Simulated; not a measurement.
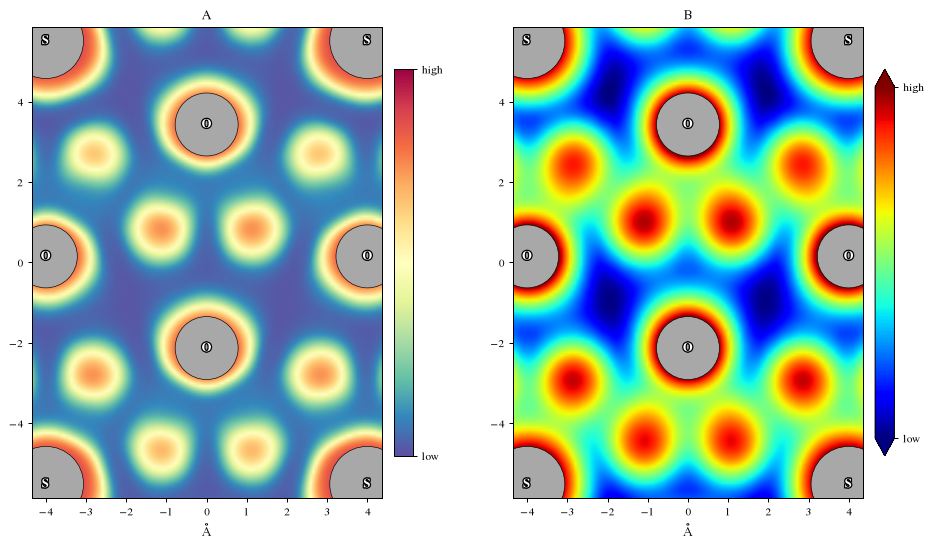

In₁₆SO₂₃ (cell with a defect): 2 fields on the (101) plane of the calculation cell, with unlabelled colour scales. Grey discs cover the atomic cores.

These are results of DFT PBEsol, scalar-relativistic, plane waves, PAW, not measurements.

> Which field does each panel show? The fields are: electron localisation function and valence pseudo-density.

Panel A: electron localisation function. Panel B: valence pseudo-density.

Timing: the PBEsol relaxation behind this (40 atoms in its input) took 43 s of wall time on 8 threads of AMD EPYC 7B13 (Zen 3), with a peak memory of 1.9 GiB. The host was shared with other jobs. The program was a development build.
